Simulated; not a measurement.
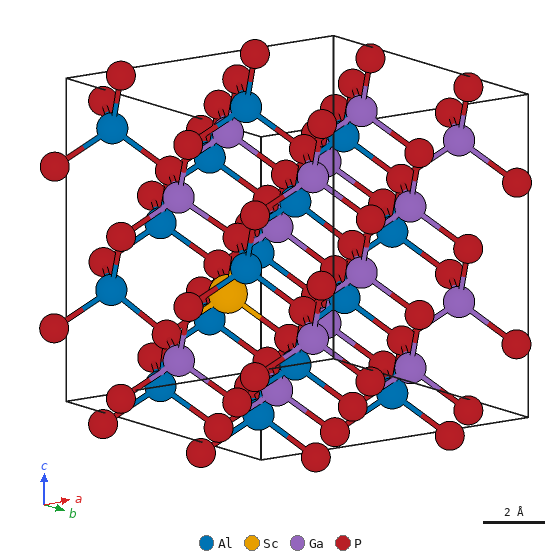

The figure gives a ball-and-stick picture of the atoms, viewed from a general direction. The wireframe shows the supercell. The host is AlGaP$_{2}$, in a cell of 64 sites, and the cell is neutral.

> What kind of defect was put in?

Scandium on a gallium site (a substitutional impurity). It is bonded to four P in a tetrahedral arrangement at about 2.5 Å.

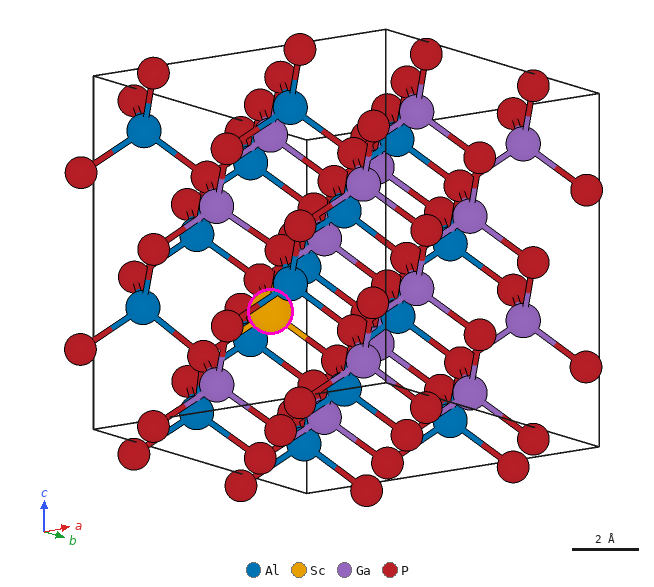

The same cell with a ring at the defect's site.

The atoms were relaxed in the host's cell with DFT PBE, scalar-relativistic, plane waves, PAW.

A run of the PBE relaxation behind this took 16 s of wall time on 4 threads of Intel Xeon 6975P-C (Granite Rapids). Shared machine; development build.
